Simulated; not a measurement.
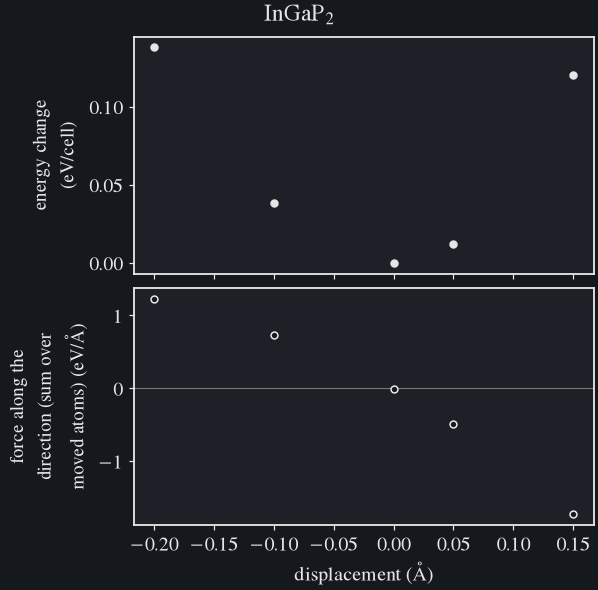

The picture above shows the energy change and force along the direction (sum over moved atoms) against displacement for InGaP₂, space group R3m (No. 160).

Structure:
```yaml
crystal:
  lattice:
    - [2.02737, 1.17050, 6.63434]
    - [-2.02737, 1.17050, 6.63434]
    - [0.00000, -2.34101, 6.63434]
  atoms:
    - { symbol: In, position: [0.50025, 0.50025, 0.50025] }
    - { symbol: Ga, position: [0.00022, 0.00022, 0.00022] }
    - { symbol: P, position: [0.11958, 0.11958, 0.11958] }
    - { symbol: P, position: [0.62996, 0.62996, 0.62996] }
```

How it was computed, with an electronic-structure code: all atoms of one element of a crystal moved along a line, all else fixed, by plane-wave density functional theory with PAW datasets, free energies less that of the undisturbed cell; scalar-relativistic. Level: r2SCAN, no spin polarisation.

wave cutoff 500 eV; k mesh 12×12×12; occupations Gaussian; smearing width 0.05 eV; k shift (0, 0, 0) (mesh steps); start as given; moved element In; direction (0, −0.9277, −0.3734) (Cartesian unit vector).

**Does the undistorted structure sit at the bottom of the curve?**

Yes: the energy rises on both sides of the starting structure, which is therefore a minimum along this path.

**What does the force along the direction (sum over moved atoms) do across the range?**

It falls from 1.23 eV/Å at displacement −0.20 Å to −1.73 eV/Å at 0.15 Å, and changes sign near 0.00 Å.

Caveats: reference crystal is not relaxed.

Cost: 5 of the runs behind this (r2SCAN single point; inputs of 4 atoms) took 95 s to 2.9 min of wall time each (median 2.8 min), on one thread of Arm Neoverse V2 or Intel Xeon Platinum 8488C (Sapphire Rapids). Launch command: `dft run input.yaml --threads 1 --pin off --max-ram 2560MiB --backend cpu --events-out ev --progress --plain --runs-dir out`. The hosts were shared, and the program was a development build.
